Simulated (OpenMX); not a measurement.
**A series of single points on Cs**

System: Cs (Im-3m, 1 atom in the cell).
Method: Kohn-Sham DFT of a periodic cell, PBE, OpenMX 2013 PBE set, no spin polarisation (OpenMX 3.8.5).

The 7 runs differ only in the geometry, by an even scaling of the cell at fixed fractional positions. The structure derives from a Materials Project entry.

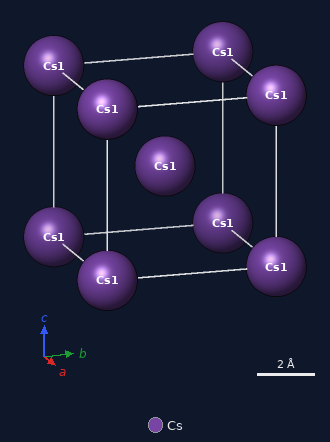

Figure 1. The structure of run 4 (spheres-only view of the cell 2 times as large as that of the calculation, set on its symmetry axes, seen slightly off an axis; atoms are numbered from 1 in the order of the input).

## Input of run 4
```
System.CurrrentDirectory             ./
System.Name                          Cs
DATA.PATH                            ./DFT_DATA13
level.of.stdout                      1
level.of.fileout                     0
Species.Number                       1
<Definition.of.Atomic.Species
  Cs  Cs12.0-s3p2d2          Cs_PBE13
Definition.of.Atomic.Species>

Atoms.Number                         1
Atoms.SpeciesAndCoordinates.Unit     FRAC
<Atoms.SpeciesAndCoordinates
    1  Cs    0.0000000000    0.0000000000    0.0000000000   4.500  4.500
Atoms.SpeciesAndCoordinates>

Atoms.UnitVectors.Unit               Ang
<Atoms.UnitVectors
    -3.1284650614    3.1284650614    3.1284650614
     3.1284650614   -3.1284650614    3.1284650614
     3.1284650614    3.1284650614   -3.1284650614
Atoms.UnitVectors>

scf.XcType                           GGA-PBE
scf.SpinPolarization                 off
scf.ElectronicTemperature            580.226
scf.energycutoff                     260.0
scf.maxIter                          100
scf.EigenvalueSolver                 band
scf.Kgrid                            7 7 7
scf.Mixing.Type                      rmm-diisk
scf.Init.Mixing.Weight               0.05
scf.Min.Mixing.Weight                0.001
scf.Max.Mixing.Weight                0.3
scf.Mixing.History                   25
scf.Mixing.StartPulay                8
scf.criterion                        1.0e-8
scf.stress.tensor                    on
MD.Type                              nomd
```

Command:
```bash
openmx Cs.dat -nt 1 > Cs.std
```

Run 3 has the same physical settings and fractional positions; its lattice vectors (Å) are:
```
  -3.107468    3.107468    3.107468
   3.107468   -3.107468    3.107468
   3.107468    3.107468   -3.107468
```

## Results, with one run withheld

```csv
run,volume per atom (Å³),"free energy per atom, from the lowest run given (meV)"
1,115.128,0.87
2,117.578,0.00
3,120.027,?
4,122.477,0.79
5,124.926,1.98
6,127.376,3.53
7,129.825,5.67
```

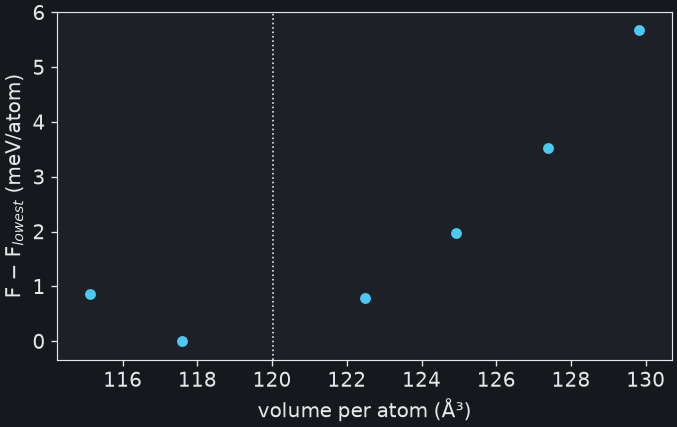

Figure 2. Free energy per atom of the runs given; the dotted line marks run 3.

What should run 3 give?

A cubic polynomial in V^(−2/3) (the Birch–Murnaghan form), fitted to the 6 runs given, misses them by at most 0.09 meV per atom. With x = V^(−2/3) − 0.04050 Å⁻², it reads F = 0.82251 − 1877.2 x + 9.775e+05 x² + 5.702e+07 x³ (meV per atom). At run 3 it gives 0.06 meV per atom, and the run itself gives 0.04. The fit has its minimum at 118.753 Å³ per atom, where V d²F/dV² gives 2.32 GPa: the bulk modulus at this level, since symmetry fixes the shape and the positions.

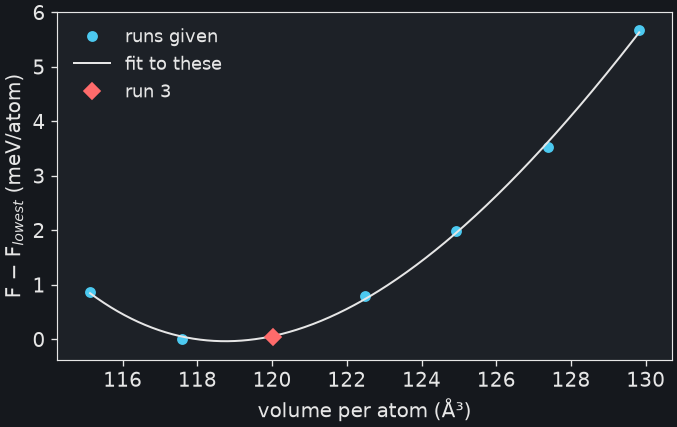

Figure 3. The fit and the withheld run.

## Some lines of the output (run 3)
```
[...]
  Cell_Volume =    809.984114976408 (Bohr^3)
        Total energy (Hartree) at MD = 1
   kloop=0
   kloop=1
   kloop=171
```

Notes: With a small basis of atomic orbitals these values can differ much from converged plane-wave results.

Time and hardware: 7 timed runs behind this (PBE single point) took 32 to 38 s of wall time each (median 35 s), on one thread of Arm Neoverse V1. The hosts were shared with other jobs, which can slow a run.
